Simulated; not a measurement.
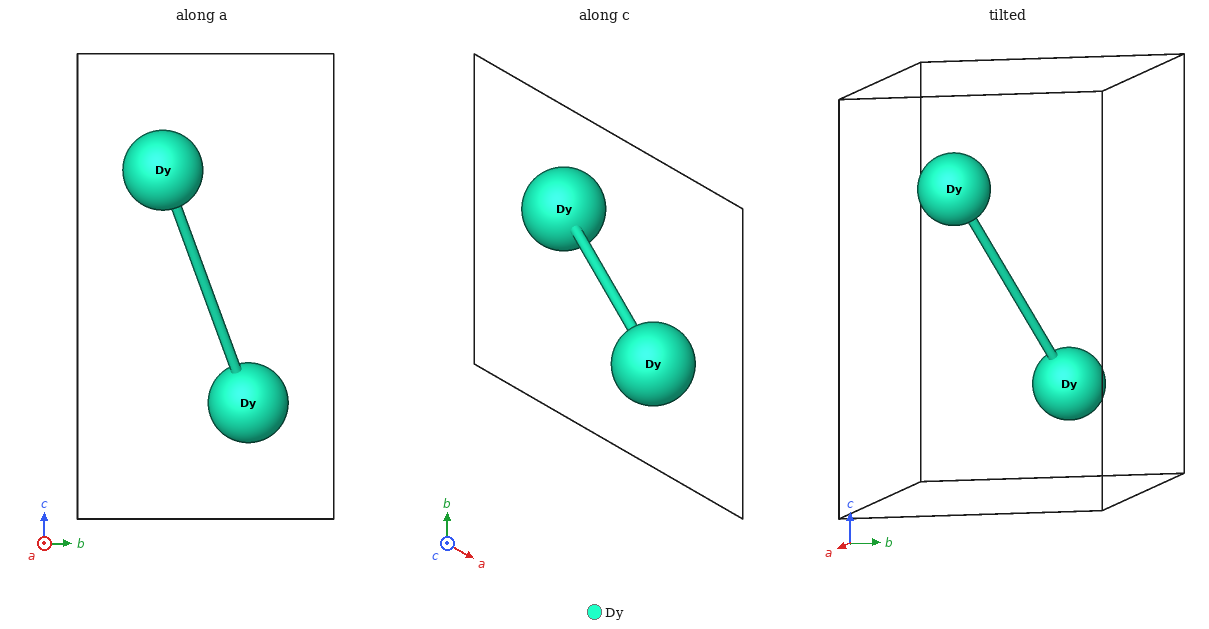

The figure gives a ball-and-stick picture of the atoms, viewed along the a axis, along the c axis and slightly off an axis. One conventional unit cell is outlined, and atoms on its boundary appear in each equivalent place.

Cell: a = 3.401 Å, b = 3.401 Å, c = 5.350 Å, α = 90.00°, β = 90.00°, γ = 120.00°.

Q: How many atoms make up the cell?

A: 2 (dysprosium), counting shared atoms by their share.

Q: Determine the space group.

A: P6_3/mmc (No. 194), with Dy on 2c.

Q: Give the prototype.

A: Hexagonal close-packed (Mg type).

The model was built from a structure as deposited in the Crystallography Open Database. The cell was then strained or its atoms displaced on purpose. A calculation with the program used it as input.

At this level of theory the cell isn't at rest (compressed, at 9 GPa), so its distances can differ from those at equilibrium, the more so the softer the solid.

Time and hardware: the run behind this (2 atoms in its input) needed 3.2 min (wall time) on one thread of Arm Neoverse V1, with a peak memory of 0.51 GiB. The host was shared with other jobs. The program was a development build.
